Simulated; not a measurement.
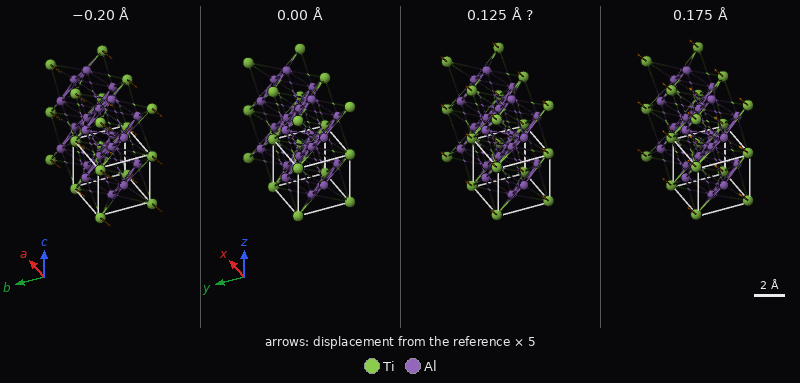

A scan of solid TiAl3 (Pm-3m): the Ti atom (one in each cell of 4 atoms) is moved along Cartesian [1 1 1], all else fixed. Style: ball-and-stick. Shown: the cell of the calculation, repeated 2 × 1 × 2 with one cell outlined, from a free direction. Orange arrows: displacements from the reference.

Method: DFT r2SCAN, scalar-relativistic, plane waves, PAW. (plane-wave cutoff 500 eV; k-point mesh 12 × 12 × 12; occupations gaussian; smearing width 0.15 eV; no spin polarisation). Energies (free energies at the smearing named) are counted from the relaxed crystal.

```json
{"displacement (Å)": "−0.200", "E − E(ref) (meV/cell)": "202.6"}
{"displacement (Å)": "−0.100", "E − E(ref) (meV/cell)": "50.0"}
{"displacement (Å)": "0.000", "E − E(ref) (meV/cell)": "0.0"}
{"displacement (Å)": "0.025", "E − E(ref) (meV/cell)": "3.1"}
{"displacement (Å)": "0.050", "E − E(ref) (meV/cell)": "12.5"}
{"displacement (Å)": "0.075", "E − E(ref) (meV/cell)": "28.1"}
{"displacement (Å)": "0.125", "E − E(ref) (meV/cell)": "?"}
{"displacement (Å)": "0.150", "E − E(ref) (meV/cell)": "113.1"}
{"displacement (Å)": "0.175", "E − E(ref) (meV/cell)": "154.5"}
```

Fill in the missing row.

A straight line between the two neighbours gives 84.8 meV/cell. A cubic through the four nearest rows (0.050, 0.075, 0.150, 0.175) gives, with Lagrange weights, (−0.2000)(12.5) + (0.5000)(28.1) + (1.0000)(113.1) + (−0.3000)(154.5) = 78.3 meV/cell. The calculation gives 78.3 meV/cell, so the cubic is right to the digits shown and the straight line 6.5 meV/cell too high, as the curve bends upwards here.

The whole profile:

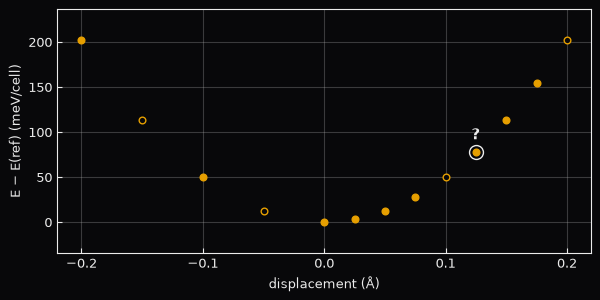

Run times: 9 of the runs behind this (r2SCAN single point; inputs of 4 atoms) needed 18 to 84 s of wall time each (median 61 s), on one thread of Intel Xeon at 2.5 GHz (Skylake/Cascade Lake). Launch command: `dft run input.yaml --threads 1 --pin off --max-ram 2560MiB --backend cpu --events-out ev --progress --plain --runs-dir out`. The hosts were shared, and the program was a development build.
